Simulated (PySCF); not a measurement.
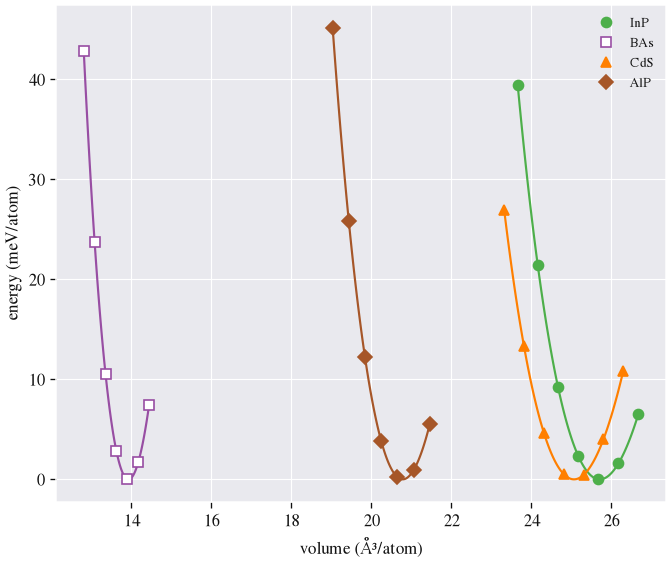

The picture above shows the energy against volume, with one curve for each compound, for AlP, BAs, CdS and InP (all in space group F-43m (No. 216)).

Computed with PySCF 2.14.0: periodic DFT in Gaussian orbitals, no spin polarisation; energies at scaled volumes of the given cell, shape and fractions fixed, counted from the fit's minimum, third-order Birch-Murnaghan fit. Level: LDA.

- occupations: Fermi–Dirac
- smearing width: 0.05 eV
- potentials: DZVP MOLOPT SR/GTH PBE

Settings that differ: InP: density cutoff 93 Ha, k mesh 3×3×3; BAs: density cutoff 91 Ha, k mesh 4×4×4; CdS: density cutoff 78 Ha, k mesh 3×3×3; AlP: density cutoff 50 Ha, k mesh 6×6×6.

> Order the curves by fitted equilibrium volume, smallest first.

BAs 13.928, AlP 20.783, CdS 25.065, InP 25.710 Å³/atom.

Limits of the calculation: coarse k mesh (InP, BAs, CdS).

Time and hardware: 4 timed runs behind this (inputs of 2 atoms) took 4.2 to 46 min of wall time each, on 4 threads of Intel Xeon at 2.5 GHz (Skylake/Cascade Lake). The hosts were shared with other jobs.
